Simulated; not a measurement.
Input file:

```
crystal:
  lattice:
    - [0.0, 0.0, 7.1348525476]
    - [-4.9294762873, 4.2690516923, 3.5674262738]
    - [-4.9294762874, -4.2690516922, 3.5674262738]
  atoms:
    - { symbol: "N", position: [0.375, 0.7083333333, 0.5416666667] }
    - { symbol: C, position: [0.875, 0.5416666667, 0.7083333333] }
    - { symbol: C, position: [0.25, 0.9166666667, 0.5833333333] }
    - { symbol: C, position: [0.75, 0.9166666667, 0.5833333333] }
    - { symbol: C, position: [0.125, 0.2916666667, 0.4583333333] }
    - { symbol: C, position: [0.625, 0.2916666667, 0.4583333333] }
    - { symbol: C, position: [0.0, 0.6666666667, 0.3333333333] }
    - { symbol: C, position: [0.5, 0.6666666667, 0.3333333333] }
    - { symbol: C, position: [0.375, 0.0416666667, 0.2083333333] }
    - { symbol: C, position: [0.875, 0.0416666667, 0.2083333333] }
    - { symbol: C, position: [0.25, 0.4166666667, 0.0833333333] }
    - { symbol: C, position: [0.75, 0.4166666667, 0.0833333333] }
    - { symbol: C, position: [0.125, 0.7916666667, 0.9583333333] }
    - { symbol: C, position: [0.625, 0.7916666667, 0.9583333333] }
    - { symbol: C, position: [1.0, 0.1666666667, 0.8333333333] }
    - { symbol: C, position: [0.5, 0.1666666667, 0.8333333333] }
    - { symbol: C, position: [0.5, 0.3333333333, 0.6666666667] }
    - { symbol: C, position: [0.0, 0.3333333333, 0.6666666667] }
    - { symbol: C, position: [0.875, 0.7083333333, 0.5416666667] }
    - { symbol: C, position: [0.25, 0.0833333333, 0.4166666667] }
    - { symbol: C, position: [0.75, 0.0833333333, 0.4166666667] }
    - { symbol: C, position: [0.125, 0.4583333333, 0.2916666667] }
    - { symbol: C, position: [0.625, 0.4583333333, 0.2916666667] }
    - { symbol: C, position: [0.5, 0.8333333333, 0.1666666667] }
    - { symbol: C, position: [0.0, 0.8333333333, 0.1666666667] }
    - { symbol: C, position: [0.375, 0.2083333333, 0.0416666667] }
    - { symbol: C, position: [0.875, 0.2083333333, 0.0416666667] }
    - { symbol: C, position: [0.25, 0.5833333333, 0.9166666667] }
    - { symbol: C, position: [0.75, 0.5833333333, 0.9166666667] }
    - { symbol: C, position: [0.125, 0.9583333333, 0.7916666667] }
    - { symbol: C, position: [0.625, 0.9583333333, 0.7916666667] }
basis:
  ecutwfc: 420
  xc_grid: 2
kpoints:
  mp_grid: { grid: [4, 4, 4], shift: [0.0, 0.0, 0.0] }
hamiltonian:
  xc: pbe
  dispersion: d3bj
scf:
  occupations: { method: gaussian, width: 0.1 }
output:
  forces: true
  stress: false
  eigenvalues: true
  write_density: true
  write_potential: true
  elf: true
  volumetric_format: npy
relax:
  adjacent_minimum: "off"
  f_tol: 0.02
  max_steps: 60
```

Command:

```sh
dft run input.yaml --threads 4 --pin off --max-ram 10240MiB --backend cpu --events-out ev --progress --plain --runs-dir out
```

The fields are those of the run's last geometry, not of the input's.

Computed without spin polarisation.

Computed with DFT PBE+D3(BJ), scalar-relativistic, plane waves, PAW.

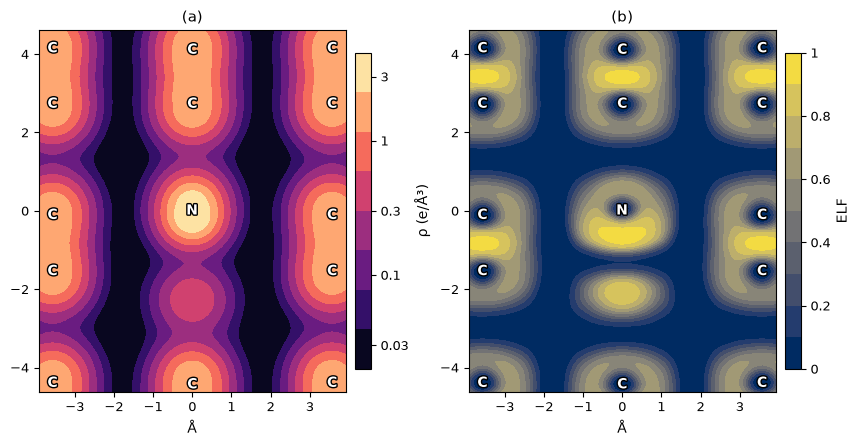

C₃₀N (cell with a defect). (a) valence charge density (pseudo); (b) electron localisation function on the (011) plane of the calculation cell.

Q: What do the fields say about this system?

A:
- The section cuts through N and C sites.
- C–C (1.38 Å): the density is about 2.2 e/Å³ at the midpoint; the ELF peaks at about 0.95 between the atoms.
- C–C (1.43 Å): the density is about 2 e/Å³ at the midpoint; the ELF peaks at about 0.95 between the atoms.
- Between the atoms the lowest density in this plane is 0.01 e/Å³.

Cost: a run of the PBE+D3(BJ) relaxation behind this (31 atoms in its input) needed 45 s of wall time on 4 threads of AMD EPYC 9R45 (Zen 5), with a peak memory of 1.1 GiB. The host was shared with other jobs. The program was a development build.
